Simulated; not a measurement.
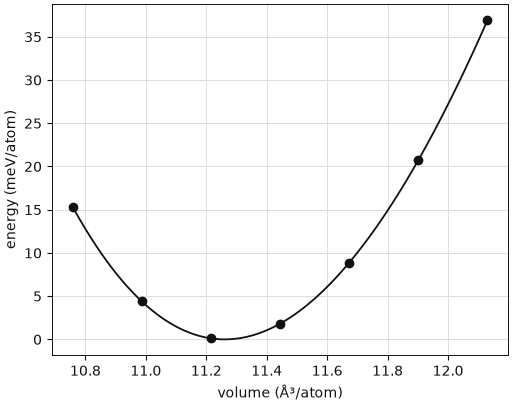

The figure shows the energy against volume.

Computed with an electronic-structure code: plane-wave DFT, no spin polarisation; energies at scaled volumes of the given cell, shape and fractions fixed, counted from the fit's minimum, third-order Birch-Murnaghan fit. Level: r2SCAN with D4.

Q: For which of these solids was it computed?
A. TiO₂, C2/m (No. 12)
B. GaN, F-43m (No. 216)
C. Al, Fm-3m (No. 225)

A: B, GaN: energy from 0.12 meV/atom to 36.95 meV/atom, V0 11.26 Å³/atom, B0 201 GPa. The others give: TiO₂, energy from 0.44 meV/atom to 63.12 meV/atom, V0 11.82 Å³/atom, B0 218 GPa; Al, energy from 0.44 meV/atom to 51.81 meV/atom, V0 15.76 Å³/atom, B0 93.9 GPa.

For TiO₂, limits of the calculation: the atomic fractions, and in a volume scan the shape, are frozen while scaling, which makes layered, chain and framework solids too stiff.

Time and hardware: 3 timed runs behind this (r2SCAN+D4 equation of state) took 5.5 s to 7.1 min of wall time each, on 2 threads of various Arm Neoverse and Intel Xeon processors. The hosts were shared, and the program was a development build.
